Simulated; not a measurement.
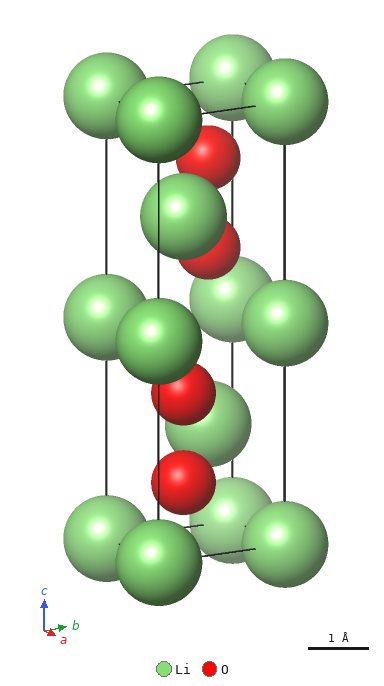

The structure above is drawn in spheres-only style and viewed slightly off an axis. The box is the conventional unit cell; atoms on or close to its faces, edges and corners are drawn wherever they repeat.

### Determine the stoichiometry.

LiO. The cell holds 4 Li, 4 O, counting shared atoms by their share.

### Lattice type?

Primitive hexagonal.

### What is the Hermann-Mauguin symbol of the space group?

P6_3/mmc (No. 194), with Li on 2a, Li on 2c and O on 4f.

The initial geometry was a structure listed in the Materials Project. The geometry was optimised with DFT, r2SCAN+rVV10, plane waves, PAW.

Timing: the r2SCAN+rVV10 relaxation behind this needed 15 s (wall time) on 4 threads of Intel Xeon Platinum 8259CL (Skylake/Cascade Lake). Shared host; development build.
